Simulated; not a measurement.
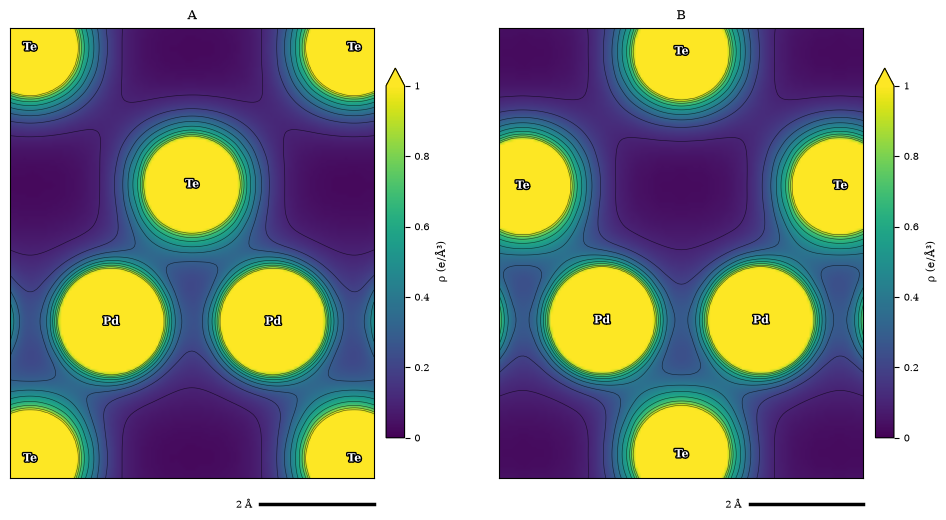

TePd. The valence electron density of two cells that differ in size, on the (110) plane of each (indices in the axes of the calculation cell), at one length scale and on one colour scale; one has 20.3 and the other 21.6 Å³ an atom.

The calculation used an electronic-structure code, Kohn-Sham DFT of a periodic cell, PBE, built-in PAW.

The density is the valence pseudo-density of a PAW calculation; it isn't the true density close to the nuclei.

The larger cell:

```
Te Pd
1.0
     4.17960    0.00000    0.00000
    -2.08980    3.61964    0.00000
     0.00000    0.00000    5.70946
Te Pd
2 2
Direct
  0.66667 0.33333 0.75000
  0.33333 0.66667 0.25000
  0.00000 0.00000 0.50000
  0.00000 0.00000 0.00000
```

The smaller cell: a = 4.096 Å, b = 4.096 Å, c = 5.595 Å, α = 90.00°, β = 90.00°, γ = 120.00°.

Question: Which panel shows the smaller cell, and what does the compression change?

Answer: Panel B is the smaller cell, by 6 % in volume. From the larger cell to the smaller, the shortest Te–Pd contact goes from 2.80 to 2.75 Å, and the density at its midpoint from 0.34 to 0.37 e/Å³; the pressure goes from 2.4 to 10 GPa.

Cost: of two timed runs behind this (PBE single point; inputs of 4 atoms), the shorter took 8.8 s of wall time and the longer 9.7 s, on one thread of Intel Xeon at 2.3 GHz. Launch command: `dft run input.yaml --threads 1 --pin off --max-ram 3584MiB --backend cpu --events-out ev --progress --plain --runs-dir out`. The hosts were shared with other jobs. The program was a development build.
